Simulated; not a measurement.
The coordinates of a crystal:

```xyz
4
Lattice="4.2220 0.0000 0.0000 0.0000 3.3550 0.0000 0.0000 0.0000 5.6741" Properties=species:S:1:pos:R:3 pbc="T T T"
Sn    2.0555    0.0000    4.3582
Sn    4.1665    1.6775    1.3159
O     0.8110    0.0000    0.6171
O     3.2220    1.6775    5.0570
```

**Work out the structure from the coordinates.**

It has the composition SnO. The structure has Pm (No. 6) symmetry and a primitive monoclinic lattice. Atoms per cell: 4 (2 Sn, 2 O). Each Sn has three O in a trigonal pyramidal arrangement at 2.01 to 2.30 Å. Each O has three Sn at 2.01 to 2.30 Å. The contacts within bonding distance build SnO layers parallel to (001).

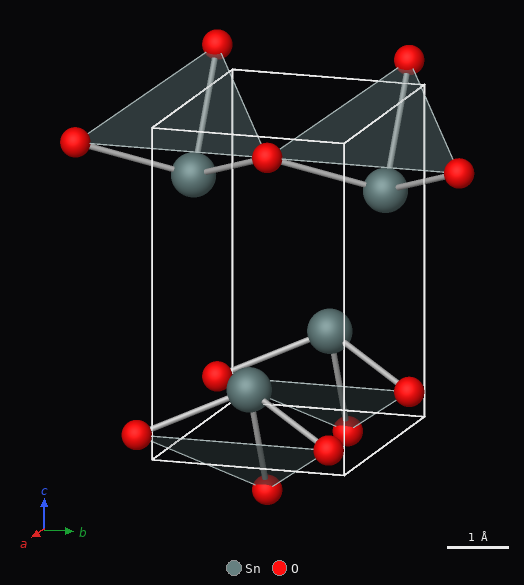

Drawn in the polyhedral manner and seen slightly off an axis. The lines enclose the conventional unit cell; boundary atoms appear with their images. Some neighbours outside the box are added.

Origin of the cell: a structure listed in the Materials Project. The cell was then strained or its atoms displaced on purpose. A calculation with the program used it as input.

At this level of theory the run's own cell isn't at rest (forces up to 2.5 eV/Å), so its distances can differ from those at equilibrium, the more so the softer the solid.

The PBEsol+D3(BJ) single point behind this (4 atoms in its input) needed 28 s (wall time) on one thread of Intel Xeon at 2.5 GHz (Skylake/Cascade Lake), with a peak memory of 0.43 GiB. Command: `dft run input.yaml --threads 1 --pin off --max-ram 2560MiB --backend cpu --events-out ev --progress --plain --runs-dir out`. The host was shared, and the program was a development build.
